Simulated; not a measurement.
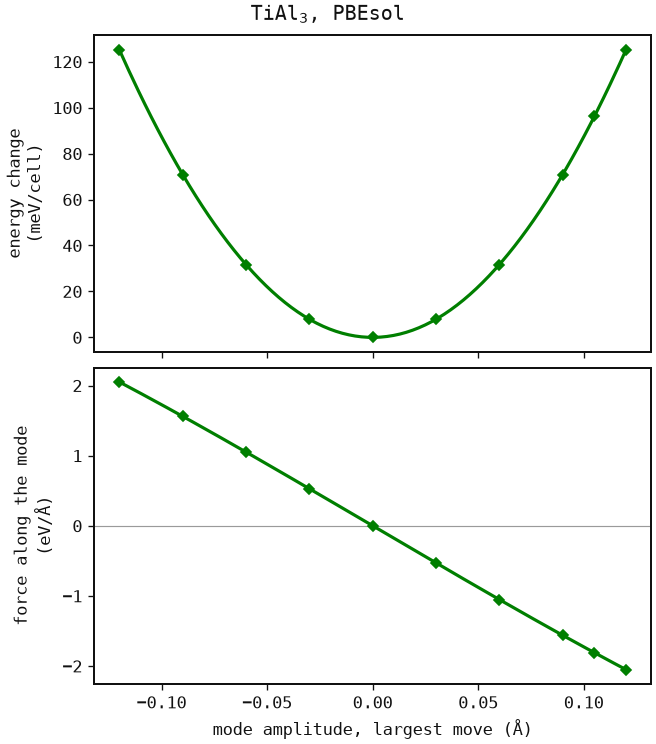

Plotted: energy change and force along the mode against mode amplitude for TiAl₃, space group I4/mmm (No. 139).

The given structure:
```xyz
4
Lattice="-1.9078 1.9078 4.2770 1.9078 -1.9078 4.2770 1.9078 1.9078 -4.2770" Properties=species:S:1:pos:R:3 pbc="T T T"
Ti    0.0000    0.0000    0.0000
Al    0.0000    0.0000    4.2770
Al    0.0000    1.9078    2.1385
Al    1.9078    0.0000    2.1385
```

Displacement pattern for amplitude 1 (x, y, z for each atom, in the order of the cell):
| atom | x | y | z |
| --- | --- | --- | --- |
| Ti1 | −0.51 | −0.51 | 0.00 |
| Al2 | −0.51 | −0.51 | 0.00 |
| Al3 | 0.71 | 0.71 | 0.00 |
| Al4 | 0.71 | 0.71 | 0.00 |

How it was computed, with an electronic-structure code: a normal mode of the cell frozen into a crystal at growing amplitude, by plane-wave density functional theory with PAW datasets, free energies less that of the undisturbed cell; scalar-relativistic. Level: PBEsol, no spin polarisation.

```tsv
setting	value
wave cutoff	420 eV
k mesh	18×18×18
occupations	Gaussian
smearing width	0.15 eV
k shift	(0, 0, 0) (mesh steps)
start	relaxed
```

The points at mode amplitude −0.09, −0.03, 0.06 and 0.12 follow from computed ones by symmetry.

Q: Does the undistorted structure sit at the bottom of the curve?

A: Yes: the energy rises on both sides of the starting structure, which is therefore a minimum along this path.

Q: How does the force along the mode vary with mode amplitude?

A: It falls from 2.05 eV/Å at mode amplitude −0.120 Å to −2.05 eV/Å at 0.120 Å, and changes sign near 0.000 Å.

Q: What does the calculation give for the harmonic force constant k (E = k x²/2 near the start)?

A: 17.7 eV/Å².

Cost: 6 of the runs behind this (PBEsol single point; inputs of 4 atoms) needed 14 s to 1.7 min of wall time each (median 95 s), on 1 to 2 threads of Intel Xeon 6975P-C (Granite Rapids) or Intel Xeon at 2.5 GHz (Skylake/Cascade Lake). Launch command of the longest: `dft run input.yaml --threads 2 --pin off --max-ram 5120MiB --backend cpu --events-out ev --progress --plain --runs-dir out`. The hosts were shared, and the program was a development build.
